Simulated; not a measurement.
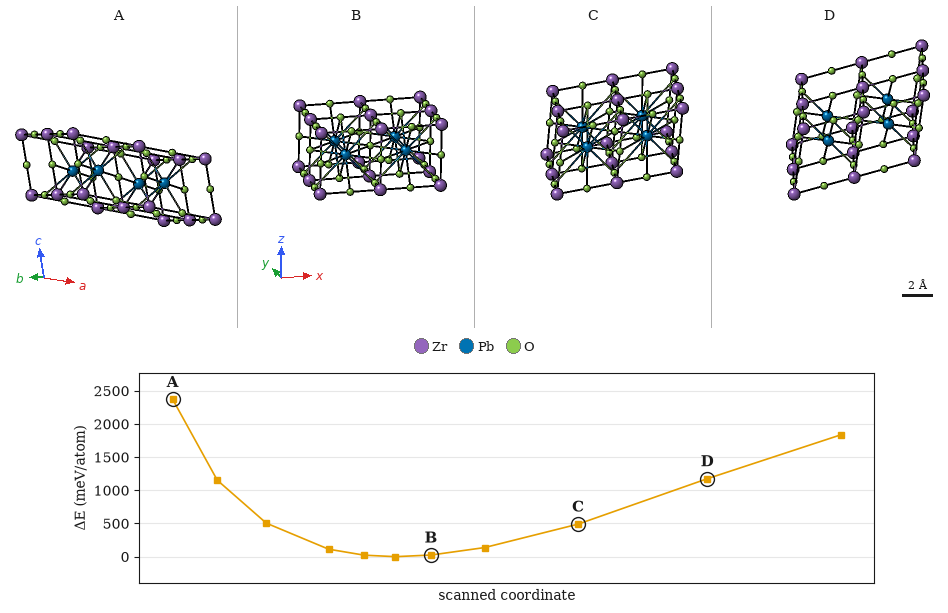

Frames of a one-coordinate scan of crystalline ZrPbO$_{3}$ (Pm-3m). x, y and z are the Cartesian axes of the input. Style: ball-and-stick. Shown: the cell of the calculation, repeated 2 × 2 × 1 with one cell outlined, slightly off an axis.

Theory: DFT r2SCAN, scalar-relativistic, plane waves, PAW. (plane-wave cutoff 500 eV; k-point mesh 6 × 6 × 6; occupations gaussian; smearing width 0.05 eV; no spin polarisation). Energies (free energies at the smearing named) are counted from the cell as listed in its source, which wasn't relaxed.

**Which coordinate changes from frame to frame?**

The ratio of the cell's length along [111] to its lengths across, counted as 1 for the reference, is changed at fixed volume (a trigonal path), with the atoms kept at their fractional coordinates. In the frames the relative ratio is 0.50 (A), 1.08 (B), 1.41 (C), 1.70 (D). Of the computed points the lowest is at the relative ratio 1.00, 0 meV/atom. The end points stand at 2370 meV/atom (0.50) and 1837 meV/atom (2.00). The unrelaxed reference is under a pressure of −5.6 GPa. The distortion takes the space group from Pm-3m to R-3m. At the relative ratio 2.00 the cell of the drawing goes a 4.209 → 4.724 Å, b 4.209 → 4.724 Å, c 4.209 → 4.724 Å, α 90.0° → 60.0°, β 90.0° → 60.0°, γ 90.0° → 60.0°. The band gap on the mesh, 2.73 eV in the reference, closes at 0.50, 0.60, 1.70, 2.00.

Cost: 10 of the runs behind this (r2SCAN single point; inputs of 5 atoms) took 4.1 to 5.9 s of wall time each (median 4.8 s), on one thread of Intel Xeon 6975P-C (Granite Rapids) or virtual AMD Turin (Zen 5). Launch command: `dft run input.yaml --threads 1 --pin off --max-ram 2560MiB --backend cpu --events-out ev --progress --plain --runs-dir out`. The hosts were shared, and the program was a development build.
